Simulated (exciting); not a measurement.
**A series of single points on In**

System: In (Im-3m, 1 atom in the cell).
Method: Kohn-Sham DFT of a periodic cell, PBE, all-electron LAPW+lo, shipped species files, no spin polarisation (exciting sodium).

The 7 runs differ only in the geometry, by an even scaling of the cell at fixed fractional positions. The structure derives from a Materials Project entry.

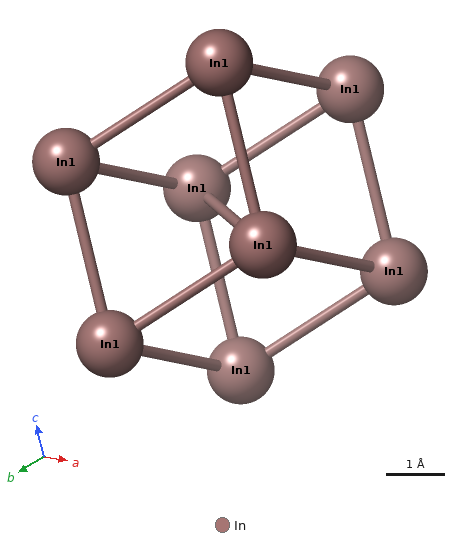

Figure 1. The structure of run 4 (ball-and-stick view of the cell of the calculation, seen at an oblique angle; atoms are numbered from 1 in the order of the input).

### Input of run 4
```
<input>
  <title>In</title>
  <structure speciespath="./" tshift="false">
    <crystal scale="1">
      <basevect>-3.557457126295 3.557457126295 3.557457126295</basevect>
      <basevect>3.557457126295 -3.557457126295 3.557457126295</basevect>
      <basevect>3.557457126295 3.557457126295 -3.557457126295</basevect>
    </crystal>
    <species speciesfile="In.xml" rmt="2.3">
      <atom coord="0.000000000000 0.000000000000 0.000000000000"/>
    </species>
  </structure>
  <groundstate do="fromscratch" ngridk="10 10 10" rgkmax="9" gmaxvr="14" lmaxapw="10" lmaxmat="10" lmaxvr="8" xctype="GGA_PBE" stype="Fermi Dirac" swidth="0.00183747" nempty="8" ValenceRelativity="iora*" epsengy="1e-06" epspot="1e-06" maxscl="80" tforce="true" outputlevel="normal"/>
</input>
```

Command:
```bash
OMP_NUM_THREADS=1 exciting_smp
```

Run 5 has the same physical settings and fractional positions; its lattice vectors (Å) are:
```
  -1.894993    1.894993    1.894993
   1.894993   -1.894993    1.894993
   1.894993    1.894993   -1.894993
```

### Results, with one run withheld

| run | volume per atom (Å³) | free energy per atom, from the lowest run given (meV) |
| --- | --- | --- |
| 1 | 25.085 | 33.21 |
| 2 | 25.618 | 20.21 |
| 3 | 26.152 | 11.24 |
| 4 | 26.686 | 4.63 |
| 5 | 27.220 | ? |
| 6 | 27.753 | 0.00 |
| 7 | 28.287 | 0.96 |

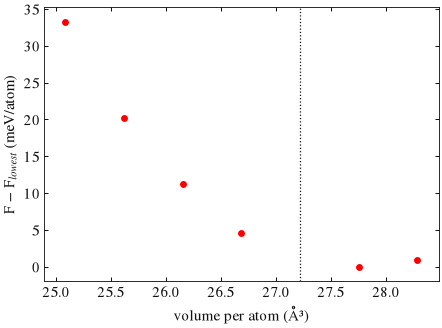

Figure 2. Free energy per atom of the runs given; the dotted line marks run 5.

Estimate the energy of run 5 from the others.

A cubic polynomial in V^(−2/3) (the Birch–Murnaghan form), fitted to the 6 runs given, misses them by at most 0.22 meV per atom. With x = V^(−2/3) − 0.11234 Å⁻², it reads F = 5.9798 + 3673.6 x + 5.7479e+05 x² + 3.3295e+06 x³ (meV per atom). At run 5 it gives 1.16 meV per atom, and the run itself gives 1.06. The fit has its minimum at 27.769 Å³ per atom, where V d²F/dV² gives 33.1 GPa: the bulk modulus at this level, since symmetry fixes the shape and the positions.

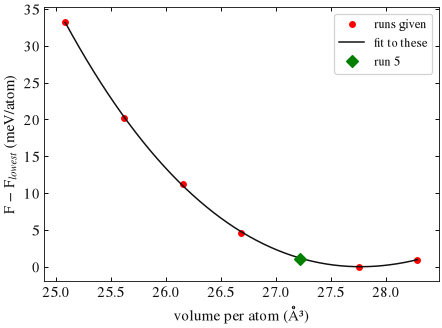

Figure 3. The fit and the withheld run.

### Some lines of the output (run 5)
```
[...]
 Total energy                               :     -5883.26062919
 Fermi energy                               :         0.22200237
 DOS at Fermi energy (states/Ha/cell)       :        20.08723266
 Absolute change in total energy   (target) :  0.310983E-04  ( 0.100000E-05)
 Total energy                               :     -5883.26062219
 DOS at Fermi energy (states/Ha/cell)       :        20.08724277
 Absolute change in total energy   (target) :  0.700037E-05  ( 0.100000E-05)
 Total energy                               :     -5883.26062221
 DOS at Fermi energy (states/Ha/cell)       :        20.08724278
 Absolute change in total energy   (target) :  0.168475E-07  ( 0.100000E-05)
 Total energy                               :     -5883.26062242
 DOS at Fermi energy (states/Ha/cell)       :        20.08724230
 Absolute change in total energy   (target) :  0.206759E-06  ( 0.100000E-05)
 DOS at Fermi energy (states/Ha/cell)       :        20.08724274
```

Wall time of the runs: PBE equation of state (6 runs), 21 to 27 s each; PBE single point, 25 s. They ran on one thread of Intel Xeon Platinum 8375C (Ice Lake). The times give a sense of scale, and aren't a controlled comparison. The hosts were shared, so the times are rough.
